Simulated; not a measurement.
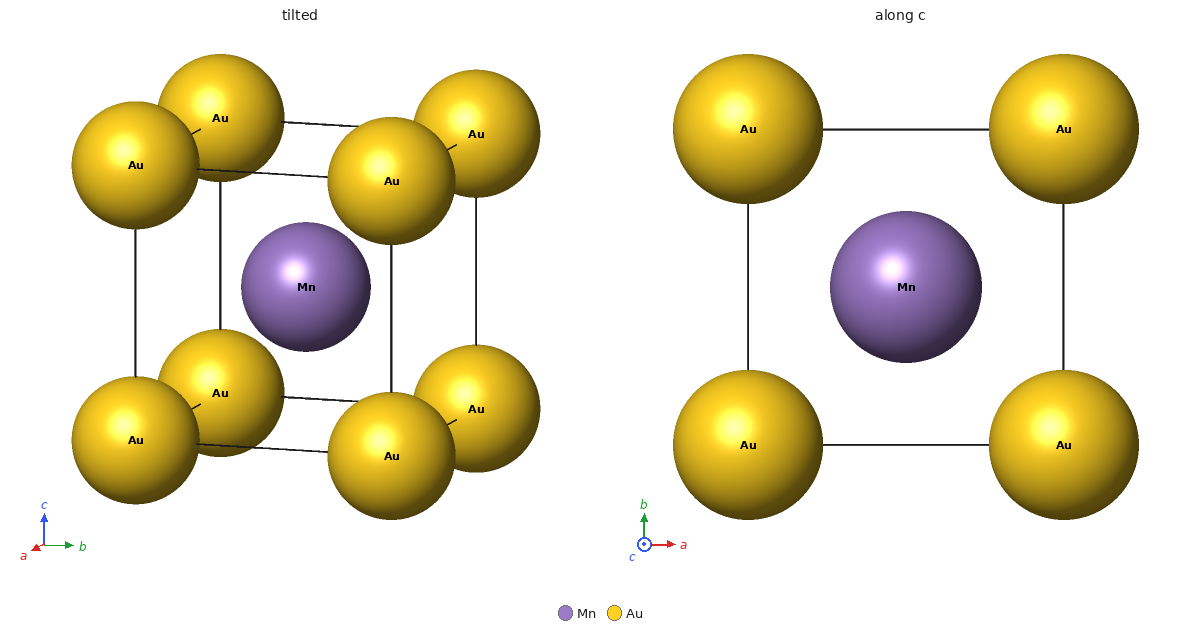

The structure above is drawn in spheres-only style and viewed slightly off an axis and along the c axis. Atoms at the boundary of the conventional unit cell (the box) are drawn once for each face, edge or corner they touch.

Cell: a = 3.189 Å, b = 3.189 Å, c = 3.310 Å, α = 90.00°, β = 90.00°, γ = 90.00°.

> Count the atoms and give the formula.

MnAu. The cell holds 1 Mn, 1 Au, counting shared atoms by their share.

> Space group?

P4/mmm (No. 123), with Mn on 1d and Au on 1a.

The cell started as a structure listed in the Materials Project. Earlier steps of the study may have refined or changed the cell and positions. It went into a calculation with the program.

Cost: the RPBE single point behind this (2 atoms in its input) took 14 s of wall time on one thread (processor not recorded). The program was a development build.
